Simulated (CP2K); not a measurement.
## TiPbO₃: geometry relaxation (part 1 of 5)

TiPbO₃ (5 atoms in the cell), computed with DFT, PBE, Gaussian and plane waves, basis DZVP-MOLOPT-SR-GTH, GTH potentials (CP2K 2026.2).

The structure derives from an entry of the Crystallography Open Database. The geometry comes from this level: r2SCAN.

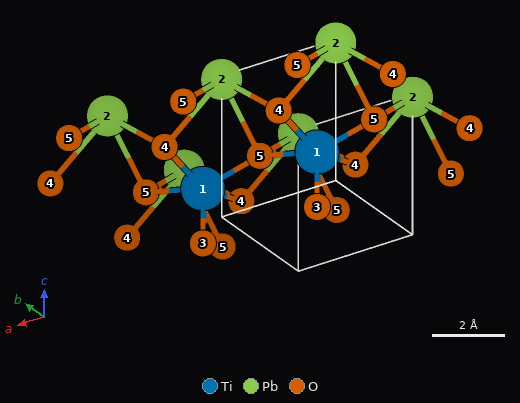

Fig. 1: The starting structure (ball-and-stick view of the cell of the calculation, repeated 2 × 1 × 1, seen at an oblique angle; bonded neighbours outside the cell are drawn too; atoms are numbered from 1 in the order of the input). Near neighbours in the crystal (not all of them lie inside the picture): Ti has 5 O at 1.74 to 1.98 Å; Pb has 4 O at 2.48 Å; O has 1 Ti at 1.74 Å; O has 2 Pb at 2.48 Å and 2 Ti at 1.98 Å.

## Input
```
&GLOBAL
 PROJECT run
 RUN_TYPE CELL_OPT
 PRINT_LEVEL LOW
&END GLOBAL
&MOTION
 &CELL_OPT
  OPTIMIZER BFGS
  KEEP_SPACE_GROUP T
  KEEP_SYMMETRY F
  EXTERNAL_PRESSURE [bar] 0.0
  PRESSURE_TOLERANCE [bar] 300
  MAX_FORCE 3e-4
  MAX_ITER 30
 &END CELL_OPT
 &PRINT
  &CELL
  &END CELL
  &FORCES
  &END FORCES
  &STRESS
  &END STRESS
 &END PRINT
&END MOTION
&FORCE_EVAL
 METHOD QS
 STRESS_TENSOR ANALYTICAL
 &DFT
  BASIS_SET_FILE_NAME BASIS_MOLOPT
  POTENTIAL_FILE_NAME GTH_POTENTIALS
  &QS
   EXTRAPOLATION USE_GUESS
  &END QS
  &MGRID
   CUTOFF 400
   REL_CUTOFF 50
  &END MGRID
  &XC
   &XC_FUNCTIONAL PBE
   &END XC_FUNCTIONAL
  &END XC
  &KPOINTS
   SCHEME MONKHORST-PACK 5 5 5
   SYMMETRY F
   FULL_GRID F
  &END KPOINTS
  &SCF
   ADDED_MOS 11
   EPS_SCF 1e-6
   MAX_SCF 80
   &DIAGONALIZATION
   &END DIAGONALIZATION
   &MIXING
    METHOD BROYDEN_MIXING
    ALPHA 0.3
   &END MIXING
   &SMEAR
    METHOD FERMI_DIRAC
    ELECTRONIC_TEMPERATURE [K] 232
   &END SMEAR
   &PRINT
    &ITERATION_INFO
    &END ITERATION_INFO
   &END PRINT
  &END SCF
 &END DFT
 &SUBSYS
  &CELL
   A 3.84257699 0.00000000 0.00000000
   B 0.00000000 3.84257699 0.00000000
   C 0.00000000 -0.00000000 4.48289107
  &END CELL
  &COORD
   SCALED
   Ti 0.50000000 0.50000000 0.52251419
   Pb -0.00000000 0.00000000 -0.02595491
   O 0.50000000 0.50000000 0.13409821
   O 0.50000000 0.00000000 0.62527125
   O 0.00000000 0.50000000 0.62527125
  &END COORD
  &KIND Ti
   BASIS_SET DZVP-MOLOPT-SR-GTH
   POTENTIAL GTH-PBE
  &END KIND
  &KIND Pb
   BASIS_SET DZVP-MOLOPT-SR-GTH
   POTENTIAL GTH-PBE
  &END KIND
  &KIND O
   BASIS_SET DZVP-MOLOPT-SR-GTH
   POTENTIAL GTH-PBE
  &END KIND
 &END SUBSYS
 &PRINT
  &STRESS_TENSOR
  &END STRESS_TENSOR
  &FORCES
  &END FORCES
 &END PRINT
&END FORCE_EVAL
```

Run as:
```bash
cp2k.psmp -i run.inp
```

## What the program printed
```
mnz236

 CP2K| version string:                                       CP2K version 2026.2
 CP2K|            td4 dftd4_v4_2 s_dftd3 mctc-lib tblite sirius libvori libbqb l
 CP2K|            libvdwxc hdf5 trexio greenx
 CP2K| Input file name                                                   run.inp

 GLOBAL| Force Environment number                                              1
 GLOBAL| Cholesky decomposition library                                ScaLAPACK
 GLOBAL| Direct generalized diagonalization requested                          F
 GLOBAL| Matrix multiplication library                                 ScaLAPACK

 GENERATE|  Preliminary Number of Bonds generated:                             0
 GENERATE|  Achieved consistency in connectivity generation.

 *******************************************************************************
 *******************************************************************************
 **                                                                           **
 **     #####                         ##              ##                      **
 **    ##   ##            ##          ##              ##                      **
 **   ##     ##                       ##            ######                    **
 **   ##     ##  ##   ##  ##   #####  ##  ##   ####   ##    #####    #####    **
 **   ##     ##  ##   ##  ##  ##      ## ##   ##      ##   ##   ##  ##   ##   **
 **   ##  ## ##  ##   ##  ##  ##      ####     ###    ##   ######   ######    **
 **    ##  ###   ##   ##  ##  ##      ## ##      ##   ##   ##       ##        **
 **     #######   #####   ##   #####  ##  ##  ####    ##    #####   ##        **
 **           ##                                                    ##        **
 **                                                                           **
 **                                                ... make the atoms dance   **
 **                                                                           **
 **                      J. Chem. Phys. 152, 194103 (2020)                    **
 **                                                                           **
 *******************************************************************************

 TOTAL NUMBERS AND MAXIMUM NUMBERS

  Total number of            - Atomic kinds:                                   3
                             - Atoms:                                          5
                             - Shell sets:                                     5
                             - Shells:                                        28
                             - Primitive Cartesian functions:                 26
                             - Cartesian basis functions:                     87
                             - Spherical basis functions:                     78

  Maximum angular momentum of- Orbital basis functions:                        3
                             - Local part of the GTH pseudopotential:          2
                             - Non-local part of the GTH pseudopotential:      4

 SCF PARAMETERS         Density guess:                                    ATOMIC
                        --------------------------------------------------------
                        max_scf:                                              80
                        max_scf_history:                                       0
                        max_diis:                                              4
                        --------------------------------------------------------
                        eps_scf:                                        1.00E-06
                        eps_scf_history:                                0.00E+00
                        eps_diis:                                       1.00E-01
                        eps_eigval:                                     1.00E-05
                        --------------------------------------------------------
                        level_shift [a.u.]:                             0.000000
                        added MOs                                        11    0
                        --------------------------------------------------------
                        Mixing method:                            BROYDEN_MIXING
                                                charge density mixing in g-space
                        --------------------------------------------------------
                        Smear method:                                FERMI_DIRAC
                        Electronic temperature [K]:                        232.0
                        Electronic temperature [a.u.]:                  7.35E-04
                        Accuracy threshold:                             1.00E-10
                        --------------------------------------------------------
                        No outer SCF

 CELL_OPT| Pressure tolerance [bar]:                                       300.0
 CELL_OPT| Keep volume of cell:                                               NO
 CELL_OPT| Keep angles between the cell vectors:                              NO
 CELL_OPT| Keep cell symmetry:                                                NO
 CELL_OPT| Constraint:                                                      NONE

 BFGS| Use rational function optimization for step estimation:                NO
 BFGS| Use model Hessian for initial guess:                                   NO
 BFGS| Restart Hessian:                                                       NO
 BFGS| Trust radius:                                                       0.472

 -------------------------------------------------------------------------------
 ----                   SPACE GROUP SYMMETRY INFORMATION                    ----
 -------------------------------------------------------------------------------
 SPGR| SPACE GROUP NUMBER:                                                    99
 SPGR| INTERNATIONAL SYMBOL:                                                P4mm
 SPGR| POINT GROUP SYMBOL:                                                   4mm
 SPGR| SCHOENFLIES SYMBOL:                                                 C4v^1
 SPGR| NUMBER OF SYMMETRY OPERATIONS:                                          8
 SPGR| NUMBER OF UNIQUE ROTATIONS:                                             8
 SPGR| NUMBER OF REDUCED SYMMETRY OPERATIONS:                                  8
 SPGR| NUMBER OF PARTICLES AND SYMMETRIZED PARTICLES:                  5       5
 SPGR| NUMBER OF ATOMS AND SYMMETRIZED ATOMS:                          5       5
 SPGR| NUMBER OF SHELLS AND SYMMETRIZED SHELLS:                        0       0

 *******************************************************************************
 ***                     STARTING   CELL   OPTIMIZATION                      ***
 ***                                   BFGS                                  ***
 *******************************************************************************

 CELL| Volume [angstrom^3]:                                            66.191670
 CELL| Vector a [angstrom]:       3.843     0.000     0.000   |a| =     3.842577
 CELL| Vector b [angstrom]:       0.000     3.843     0.000   |b| =     3.842577
 CELL| Vector c [angstrom]:       0.000     0.000     4.483   |c| =     4.482891
 CELL| Angle (b,c), alpha [degree]:                                    90.000000
 CELL| Angle (a,c), beta  [degree]:                                    90.000000
 CELL| Angle (a,b), gamma [degree]:                                    90.000000
 CELL| Numerically orthorhombic:                                             YES
 CELL| Periodicity                                                           XYZ

 Extrapolation method: initial_guess

 Number of electrons:                                                         34
 Number of occupied orbitals:                                                 17
 Number of molecular orbitals:                                                28

 Number of orbital functions:                                                 78
 Number of independent orbital functions:                                     78

 SCF WAVEFUNCTION OPTIMIZATION

  ------------------------------------------------------------------------------
     1 NoMix/Diag. 0.30E+00    0.9     2.00139685      -110.1921078847 -1.10E+02
     2 Broy./Diag. 0.30E+00    1.2     0.44337022      -106.5396629943  3.65E+00
     3 Broy./Diag. 0.30E+00    1.3     0.11548946      -109.6471655878 -3.11E+00
     4 Broy./Diag. 0.30E+00    1.2     0.06802369      -110.1290270954 -4.82E-01
     5 Broy./Diag. 0.30E+00    1.1     0.02880910      -110.2566392239 -1.28E-01
     6 Broy./Diag. 0.30E+00    1.2     0.00756515      -110.1387839677  1.18E-01
     7 Broy./Diag. 0.30E+00    1.1     0.00185071      -110.0715514811  6.72E-02
     8 Broy./Diag. 0.30E+00    1.1     0.00052987      -110.0740393102 -2.49E-03
     9 Broy./Diag. 0.30E+00    1.1     0.00017546      -110.0796796384 -5.64E-03
    10 Broy./Diag. 0.30E+00    1.1     0.00004508      -110.0813259982 -1.65E-03
    11 Broy./Diag. 0.30E+00    1.1     0.00003932      -110.0816707563 -3.45E-04
    12 Broy./Diag. 0.30E+00    1.1     0.00001005      -110.0815673419  1.03E-04
    13 Broy./Diag. 0.30E+00    1.1     0.00000939      -110.0814896391  7.77E-05
    14 Broy./Diag. 0.30E+00    1.0     0.00000403      -110.0814554680  3.42E-05
    15 Broy./Diag. 0.30E+00    1.1     0.00000105      -110.0814776145 -2.21E-05
    16 Broy./Diag. 0.30E+00    1.1     0.00000031      -110.0814951275 -1.75E-05

  *** SCF run converged in    16 steps ***

  Electronic density on regular grids:        -33.9999999977        0.0000000023
  Core density on regular grids:               33.9999999972       -0.0000000028
  Total charge density on r-space grids:       -0.0000000005
  Total charge density g-space grids:          -0.0000000005

  Overlap energy of the core charge distribution:               0.00000000004449
  Self energy of the core charge distribution:               -238.78703895921453
  Core Hamiltonian energy:                                     63.99789313858837
  Hartree energy:                                              83.63579137521047
  Exchange-correlation energy:                                -18.92814068215197
  Electronic entropic energy:                                  -0.00000000000000
  Fermi energy:                                                 0.23445631384685

  Total energy:                                              -110.08149512752316
  Total energy (extrapolated to T->0):                       -110.08149512752316

 ENERGY| Total FORCE_EVAL ( QS ) energy [hartree]           -110.081495661655993

 FORCES| Atomic forces [hartree/bohr]
 FORCES|   Atom     x               y               z               |f|
 FORCES|      1  1.36888063E-10  1.36892852E-10  1.04992666E-03   1.04992666E-03
 FORCES|      2 -5.47794725E-12 -5.47822230E-12  4.43338991E-03   4.43338991E-03
 FORCES|      3  5.07411994E-10  5.07413448E-10 -7.67831314E-03   7.67831314E-03
 FORCES|      4  5.28914305E-10  6.99253260E-10  2.54879700E-03   2.54879700E-03
 FORCES|      5  6.99256971E-10  5.28916510E-10  2.54878000E-03   2.54878000E-03
 FORCES| Sum     1.86699339E-09  1.86699785E-09  2.90258043E-03
 FORCES| Total atomic force                                       2.90258043E-03

 STRESS| Analytical stress tensor [bar]
 STRESS|                        x                   y                   z
 STRESS|      x        4.70962623307E+04   4.05164663735E-04  -1.68892655631E-05
 STRESS|      y        4.05164663735E-04   4.70963048971E+04  -1.68881708524E-05
 STRESS|      z       -1.68892655631E-05  -1.68881708524E-05   4.75159815656E+04
 STRESS| 1/3 Trace                                             4.72361829312E+04
 STRESS| Determinant                                           1.05393294757E+14

 STRESS| Eigenvectors and eigenvalues of the analytical stress tensor [bar]
 STRESS|                        1                   2                   3
 STRESS| Eigenvalues   4.70962623269E+04   4.70963049010E+04   4.75159815656E+04
 STRESS|      x           0.999954711142      0.009517124867     -0.000000040239
 STRESS|      y          -0.009517124867      0.999954711142     -0.000000040241
 STRESS|      z           0.000000039855      0.000000040622      1.000000000000

 SPGR STRESS| Symmetrized stress tensor [GPa]
 SPGR STRESS|                        x                   y                   z
 SPGR STRESS|      x        4.70962836139E+00   0.00000000000E+00   0.00000000000E+00
 SPGR STRESS|      y        0.00000000000E+00   4.70962836139E+00   4.64181704236E-26
 SPGR STRESS|      z        0.00000000000E+00   4.64181704236E-26   4.75159815656E+00
 SPGR STRESS| 1/3 Trace                                             4.72361829312E+00
 SPGR STRESS| Determinant                                           1.05393294757E+02

 SPGR STRESS| Eigenvectors and eigenvalues of the symmetrized stress tensor [GPa]
 SPGR STRESS|                        1                   2                   3
 SPGR STRESS| Eigenvalues   4.70962836139E+00   4.70962836139E+00   4.75159815656E+00
 SPGR STRESS|      x           1.000000000000      0.000000000000      0.000000000000
 SPGR STRESS|      y           0.000000000000      1.000000000000      0.000000000000
 SPGR STRESS|      z           0.000000000000      0.000000000000      1.000000000000

 OPT| **************************************************************************
 OPT| Step number                                                              0
 OPT| Optimization method                                                   BFGS
 OPT| Total energy [hartree]                                     -110.0814956617
 OPT| Internal pressure [bar]                                   47236.1829311514
 OPT| Used time [s]                                                       20.795
 OPT| **************************************************************************
 OPT| Estimated peak process memory [MiB]                                    366

 --------------------------
 OPTIMIZATION STEP:      1
 --------------------------

 CELL| Volume [angstrom^3]:                                            66.438034
 CELL| Vector a [angstrom]:       3.848     0.000     0.000   |a| =     3.847788
 CELL| Vector b [angstrom]:       0.000     3.848     0.000   |b| =     3.847788
 CELL| Vector c [angstrom]:       0.000     0.000     4.487   |c| =     4.487397
 CELL| Angle (b,c), alpha [degree]:                                    90.000000
 CELL| Angle (a,c), beta  [degree]:                                    90.000000
 CELL| Angle (a,b), gamma [degree]:                                    90.000000
 CELL| Numerically orthorhombic:                                             YES
 CELL| Periodicity                                                           XYZ

 Extrapolation method: initial_guess

 Number of electrons:                                                         34
 Number of occupied orbitals:                                                 17
 Number of molecular orbitals:                                                28

 Number of orbital functions:                                                 78
 Number of independent orbital functions:                                     78

 SCF WAVEFUNCTION OPTIMIZATION
```

Time and hardware: the PBE relaxation behind this (5 atoms in its input) took 8.6 min of wall time on 2 threads of Intel Xeon 6975P-C (Granite Rapids). The host was shared, so the time is rough.
